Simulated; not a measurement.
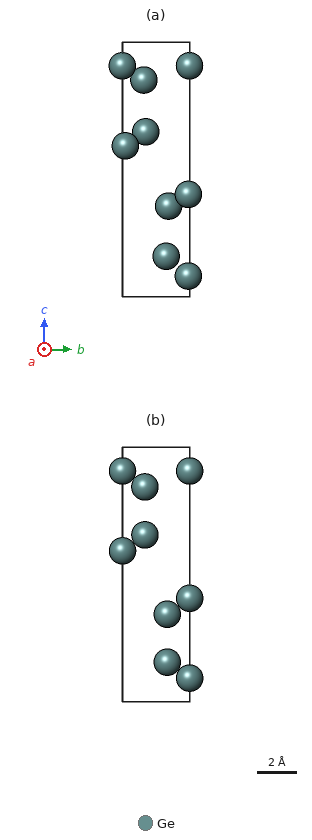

The structure of solid Ge (set up in P1) before (top) and after (bottom) a relaxation, at one scale.

A spheres-only model of the cell of the calculation, seen along the a axis.

Case: all atoms moved at random, sigma 0.1 Å for each component; relaxed back.

Theory: DFT PBEsol, scalar-relativistic, plane waves, PAW. (plane-wave cutoff 420 eV; k-point mesh 12 × 12 × 4; occupations gaussian; smearing width 0.15 eV; no spin polarisation; cell and atoms relaxed; force threshold 0.01 eV/Å; at most 80 steps)

Summarise the run.

Answer. The largest move relative to the cell is that of a Ge atom, 0.22 Å roughly along [−3 −1 −1]. Cell: a = b 4.004 → 4.003 Å (0.0 %), c 13.145 → 13.142 Å (0.0 %). Volume −0.1 %. Near-neighbour distances that change, for instance: Ge–Ge 2.679 → 2.474 Å, Ge–Ge 2.258 → 2.454 Å, Ge–Ge 2.281 → 2.454 Å, Ge–Ge 2.618 → 2.454 Å. Bond angles that change, for instance: Ge–Ge–Ge 99.1° → 109.6°, Ge–Ge–Ge 119.6° → 109.7°, Ge–Ge–Ge 118.6° → 109.3°. The space group (tolerance 0.01 Å) goes from P1 (No. 1) to P6_3/mmc (No. 194). After 3 accepted moves (4 points after the start) the energy has fallen by 118 meV per atom. Largest force component: 2.4 eV/Å at the start, 0.0021 eV/Å at the end. Pressure: 1.34 GPa at the start and 0.05 GPa at the end. At 1 point the geometry stayed and the basis and grid were re-selected for the new cell (energy shift of less than 0.05 meV per atom at most each time). The run took 4 min on 2 threads of AMD EPYC 9R45 96-Core Processor (Zen 5) (shared host), peak memory 2.4 GiB.
